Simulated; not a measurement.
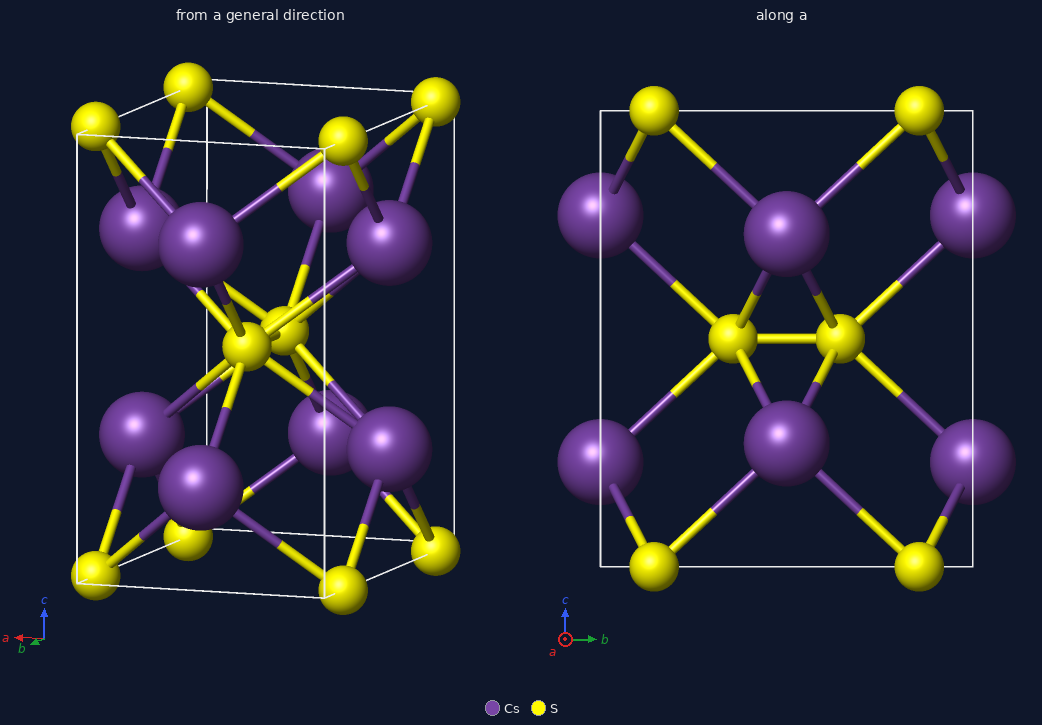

This ball-and-stick model is shown from a general direction and along the a axis. One conventional unit cell is framed, with atoms on its boundary repeated.

Bonds shown: Cs–S up to 4.43 Å, S–S up to 2.44 Å (cut-off distances).

> What composition does the cell have?

CsS. The cell holds 4 Cs, 4 S, counting shared atoms by their share.

> Which Bravais lattice does it have?

Body-centred orthorhombic.

> Describe the connectivity.

With all bonds counted the structure is a three-dimensional framework. Leaving out the bonds to Cs, what remains is separate S2 groups.

Source of the structure: a structure as deposited in the Crystallography Open Database. The structure drawn was relaxed with DFT PBE, scalar-relativistic, plane waves, PAW.

A run of the PBE cell relaxation behind this (4 atoms in its input) took 71 s (wall time) on one thread (processor not recorded). The program was a development build.
